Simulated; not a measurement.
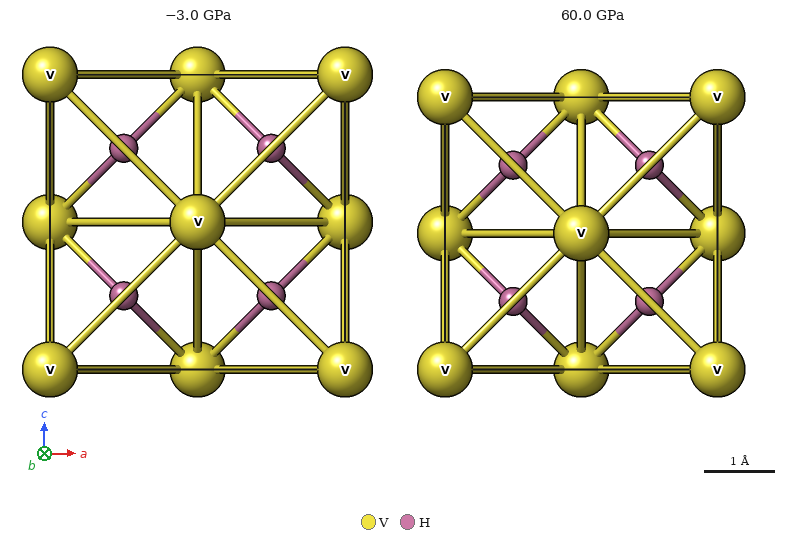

Solid VH2 (set up in Fm-3m), relaxed (cell and atoms) at several target pressures. The picture shows the first and the last member. A ball-and-stick model of the conventional cell (4 times the calculation's cell), seen along the b axis. Lengths and directions refer to the drawn axes.

Computed with an electronic-structure code: DFT PBE, scalar-relativistic, plane waves, PAW. Set-up: plane-wave cutoff 420 eV; k-point mesh 16 × 16 × 16 at −3.0 to 15.0, 18 × 18 × 18 at 30.0 and 60.0 GPa; occupations gaussian; smearing width 0.1 eV; no spin polarisation; cell and atoms relaxed; force threshold 0.008 eV/Å.

```json
{"pressure (GPa)": "−3.0", "volume (Å³/atom)": "6.327", "a (Å)": "4.234"}
{"pressure (GPa)": "0.0", "volume (Å³/atom)": "6.219", "a (Å)": "4.210"}
{"pressure (GPa)": "3.0", "volume (Å³/atom)": "?", "a (Å)": "?"}
{"pressure (GPa)": "8.0", "volume (Å³/atom)": "5.962", "a (Å)": "4.151"}
{"pressure (GPa)": "15.0", "volume (Å³/atom)": "5.774", "a (Å)": "4.107"}
{"pressure (GPa)": "30.0", "volume (Å³/atom)": "5.451", "a (Å)": "4.029"}
{"pressure (GPa)": "60.0", "volume (Å³/atom)": "4.987", "a (Å)": "3.911"}
```

Estimate the missing row from the others, and compare with the calculation.

Answer. Murnaghan's form V = V₀(1 + B′P/B₀)^(−1/B′), with V₀ = 6.219 Å³ from the row at zero pressure, fits the other rows with B₀ = 176 GPa and B′ = 3.67 (largest miss 0.003 Å³). At 3.0 GPa it gives 6.219 × (1 + 3.67 × 3.0/176)^(−1/3.67) = 6.117 Å³ per atom. The calculation gives 6.116 Å³/atom (a = 4.187 Å). The estimate is 0.001 Å³/atom too high. From the first member to the last: V–V 2.994 → 2.766 Å, H–V 1.834 → 1.694 Å.

The whole series:

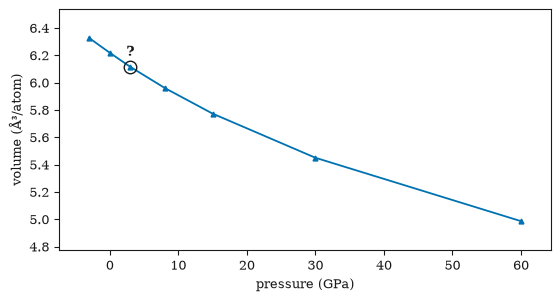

Time and hardware: 7 of the runs behind this (inputs of 3 atoms) needed 1.7 to 20 s of wall time each (median 16 s), on 1 to 4 threads of AMD EPYC 9R45 (Zen 5), where recorded. Among them: PBE cell relaxation, 1.7 s on 4 threads. Some hosts were shared, so the times are rough. The program was a development build.
